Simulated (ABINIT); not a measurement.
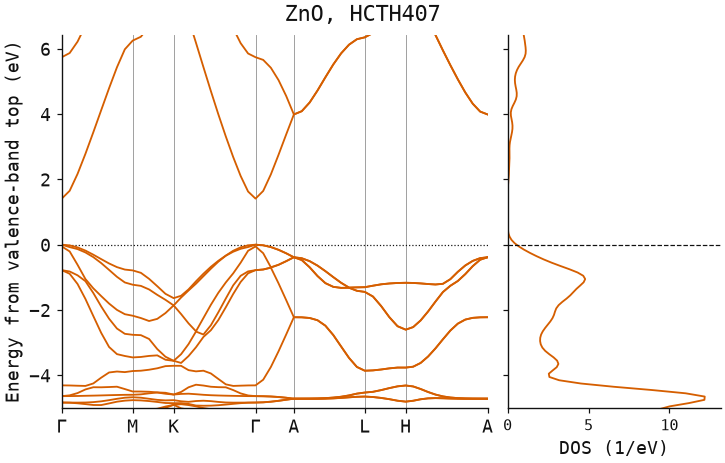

Band structure and density of states of wurtzite ZnO, space group P6_3mc, 4 atoms in the cell (a = 3.249 Å, c = 5.206 Å (hexagonal axes)). ABINIT; HCTH407, JTH PAW PBE v2.0, no spin polarisation, no spin-orbit coupling, 9×9×5 k mesh, 626 eV cutoff, Fermi-Dirac smearing of 0.05 eV. Energies are counted from the top of the valence band. The path runs straight from each named point to the next. The DOS curve is built from the levels of the k mesh with Gaussians 0.55 eV wide, which also blur the band edges; ripples of that width can come from the mesh.

The bands leave a gap. The gap along this path is 1.41 eV and direct: both edges lie at Γ. Two bands meet at the valence-band top at Γ: it is doubly degenerate (spin aside). The next level lies only 0.05 eV lower. The direct gaps are 1.41 eV at Γ, 7.04 eV at M and 4.37 eV at A.

The PAW data sets were made with another functional. LDA, GGA and most meta-GGA functionals understate gaps. The cell is at 7 GPa in this functional.

Run time: the HCTH407 band structure behind this (4 atoms in its input) needed 3.5 min on one thread of Arm Neoverse V2. Command: `abinit run.abi > log 2>&1`. The host was shared, so the time is rough.
